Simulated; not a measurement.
```cif
data_structure
_symmetry_space_group_name_H-M 'P 1'
_symmetry_Int_Tables_number 1
_cell_length_a 4.8378
_cell_length_b 4.8378
_cell_length_c 4.2017
_cell_angle_alpha 90.000
_cell_angle_beta 90.000
_cell_angle_gamma 120.000
_cell_volume 85.16
loop_
_atom_site_label
_atom_site_type_symbol
_atom_site_fract_x
_atom_site_fract_y
_atom_site_fract_z
_atom_site_occupancy
Ba1 Ba 0.00000 0.00000 0.00000 1
Au1 Au 0.33333 0.66667 0.50000 1
Au2 Au 0.66667 0.33333 0.50000 1
```

Space group P6/mmm.

These are results of DFT r2SCAN, scalar-relativistic, plane waves, PAW, not measurements.

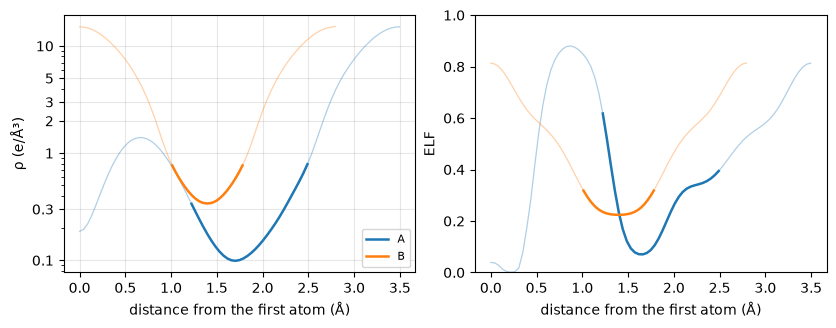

BaAu$_{2}$. Valence electron density and electron localisation function along straight lines between neighbouring atoms. Thin, pale parts lie inside the atomic spheres.

In a PAW calculation such maps are meaningful between the atoms, not at the nuclei.

Which curve belongs to which contact (Au–Au and Ba–Au)? The first atom named is at distance zero.

Curve A: Ba–Au (3.49 Å): ρ at the midpoint is about 0.1 e/Å³; the ELF is about 0.10 at the midpoint; no localised pair shows between them. Curve B: Au–Au (2.79 Å): the density is about 0.34 e/Å³ at the midpoint; the ELF is about 0.20 at the midpoint: no shared electron pair shows on this line.

Time and hardware: a run of the r2SCAN cell relaxation behind this (3 atoms in its input) took 3.1 min of wall time on one thread of Arm Neoverse V2. The command was `dft run input.yaml --threads 1 --pin off --max-ram 2560MiB --backend cpu --events-out ev --progress --plain --runs-dir out`. The host was shared, so the time is rough. The program was a development build.
